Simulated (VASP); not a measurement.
This input was run:

INCAR:
```
PREC = Accurate ; ENCUT = 520
EDIFF = 1E-7 ; ISMEAR = -1
SIGMA = 0.05 ; LREAL = False
LASPH = True ; NELM = 80
ALGO = Normal ; ISIF = 2
LWAVE = False ; LCHARG = False
METAGGA = LAK ; LMIXTAU = True
```

KPOINTS:
```
Automatic mesh
0
Gamma
  7 7 4
```

POSCAR:
```
InAs
1.0
    4.3113997005      0.0000000000      0.0000000000
   -2.1556998503      3.7337816665      0.0000000000
    0.0000000000      0.0000000000      7.0887855800
In As
2 2
Direct
    0.3333333333      0.6666666667      0.0005881400
    0.6666666667      0.3333333333      0.5005881400
    0.3333333333      0.6666666667      0.3749118600
    0.6666666667      0.3333333333      0.8749118600
```

KPOINTS_OPT:
```
path GMKGALHA,LM,KH
15
line-mode
reciprocal
 0.0000000000  0.0000000000  0.0000000000  G
 0.5000000000  0.0000000000  0.0000000000  M

 0.5000000000  0.0000000000  0.0000000000  M
 0.3333333333  0.3333333333  0.0000000000  K

 0.3333333333  0.3333333333  0.0000000000  K
 0.0000000000  0.0000000000  0.0000000000  G

 0.0000000000  0.0000000000  0.0000000000  G
 0.0000000000  0.0000000000  0.5000000000  A

 0.0000000000  0.0000000000  0.5000000000  A
 0.5000000000  0.0000000000  0.5000000000  L

 0.5000000000  0.0000000000  0.5000000000  L
 0.3333333333  0.3333333333  0.5000000000  H

 0.3333333333  0.3333333333  0.5000000000  H
 0.0000000000  0.0000000000  0.5000000000  A

 0.5000000000  0.0000000000  0.5000000000  L
 0.5000000000  0.0000000000  0.0000000000  M

 0.3333333333  0.3333333333  0.0000000000  K
 0.3333333333  0.3333333333  0.5000000000  H
```

System: wurtzite InAs, space group P6_3mc, 4 atoms in the cell.

VASP; LAK, VASP PAW PBE potentials, release 64 (In_d, As), no spin polarisation, no spin-orbit coupling, 7×7×4 k mesh, 520 eV cutoff, Fermi-Dirac smearing of 0.05 eV.

What will the band structure look like? The path is Γ–M–K–Γ–A–L–H–A|L–M|K–H.

The bands leave a gap. The gap along this path is 0.57 eV and direct: both edges lie at Γ. Two bands meet at the valence-band top at Γ: it is doubly degenerate (spin aside). The next level lies only 0.12 eV lower. The top valence band spans 2.3 eV and the lowest conduction band 3.0 eV. The direct gaps are 0.57 eV at Γ, 4.22 eV at H and 3.67 eV at L.

The PAW data sets were made with another functional. Spin-orbit coupling is left out, which matters for In and As. The usual form of InAs is zincblende.

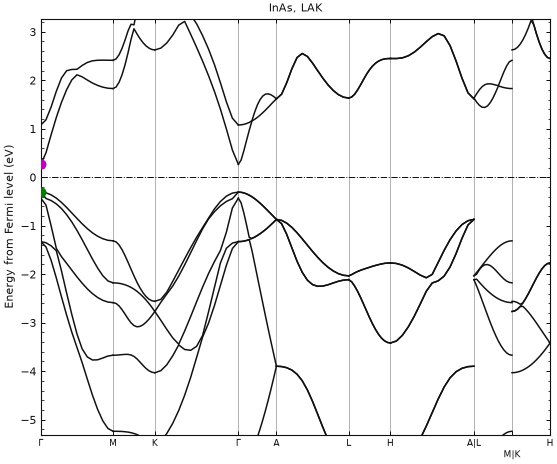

Band structure. Energies are counted from the Fermi level.

Cost: the LAK band structure behind this (4 atoms in its input) took 12 min of wall time on one MPI rank of AMD EPYC 9R45 (Zen 5). Launch command: `mpirun -np 1 vasp_std > vasp.out`. The host was shared with other jobs, which can slow a run.
